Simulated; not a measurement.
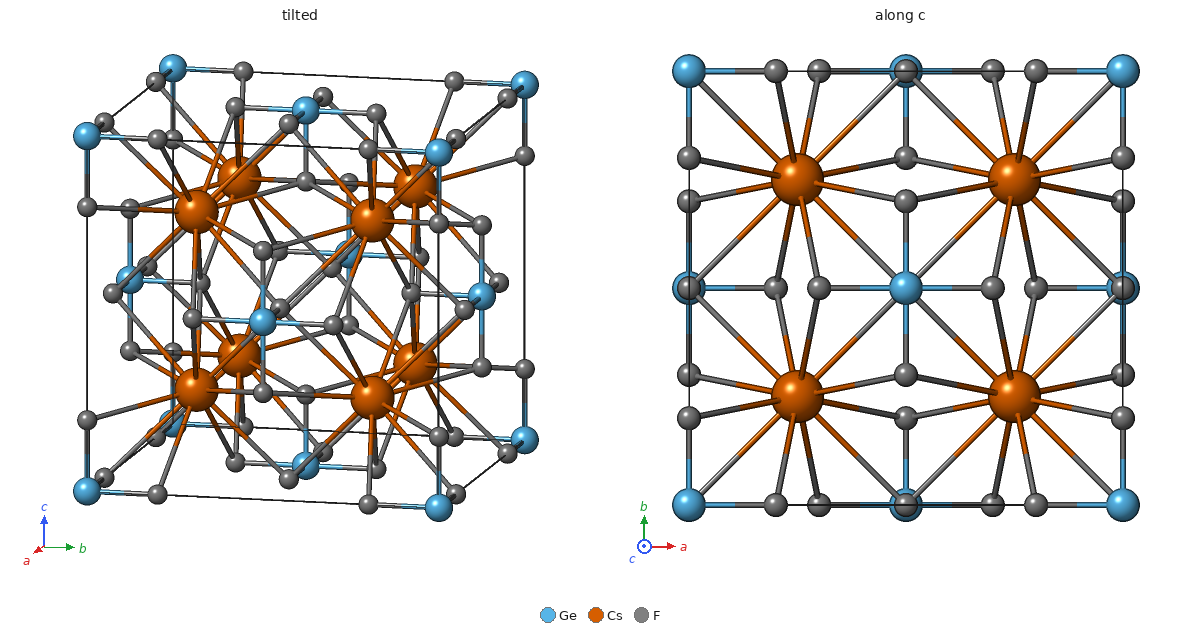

Ball-and-stick drawing of the structure, looking slightly off an axis and along the c axis. One conventional unit cell is framed, with atoms on its boundary repeated. Cell: a = 9.00 Å, b = 9.00 Å, c = 9.00 Å, α = 90.00°, β = 90.00°, γ = 90.00°.

The geometry is that of a structure as deposited in the Crystallography Open Database, scaled to 100.3 % of the listed volume, without relaxation. It went into a calculation with the program.

Describe the crystal.

Answer. This is Cs2GeF6. The atoms follow space group Fm-3m (No. 225); the Bravais lattice is face-centred cubic. Cell content: 8 Cs, 4 Ge, 24 F, that is 4 formula units. Each Ge is bonded to six F in an octahedral arrangement at about 1.8 Å. About every Cs there are twelve F at about 3.2 Å. The coordination shell of F holds four Cs and one Ge in a distorted square pyramidal arrangement (about 3.2 Å to Cs, 1.8 Å to Ge). With all bonds counted the structure is a three-dimensional framework. Leaving out the bonds to Cs, what remains is separate GeF6 groups.

Method used: DFT, PAW plane waves, PBEsol. It ran with cutoff 420 eV, k-points about 0.20 Å⁻¹ apart, Gaussian smearing of 0.14 eV, no spin polarisation.

What is the band gap, if any?

Answer. An insulator at this level, with a gap of 6.48 eV on the k-mesh.

Give the Bader charge of each element.

Answer. Cs +0.93 e; Ge +2.66 e; F -0.75 e.

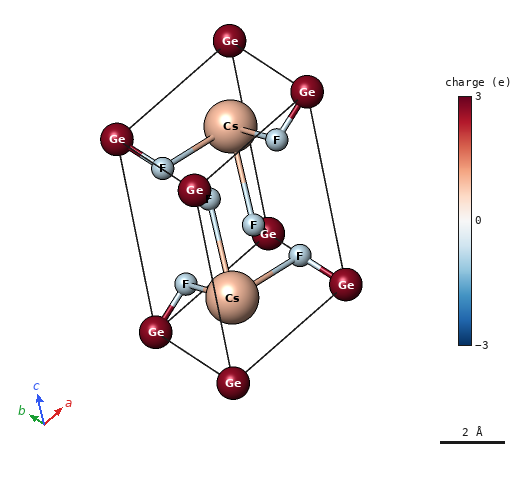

The atoms coloured by those charges. The run's cell of 9 atoms is drawn, so axes and origin can differ from the first picture.

Has the structure come to rest?

Answer. No. The largest force is 0.47 eV/Å, on F. The pressure is 1.2 GPa, so the cell would expand.

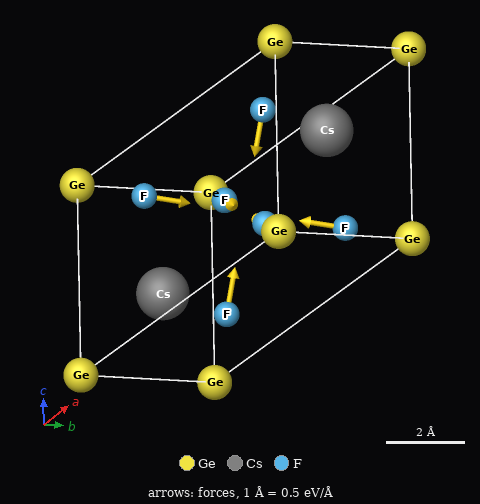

The forces as arrows. The run's cell of 9 atoms is drawn, so axes and origin can differ from the first picture.

Time and hardware: the run behind this (9 atoms in its input) took 72 s of wall time on one thread of Arm Neoverse V1, with a peak memory of 0.61 GiB. Command: `dft run input.yaml --threads 1 --pin off --max-ram 2560MiB --backend cpu --events-out ev --progress --plain --runs-dir out`. The host was shared, so the time is rough. The program was a development build.
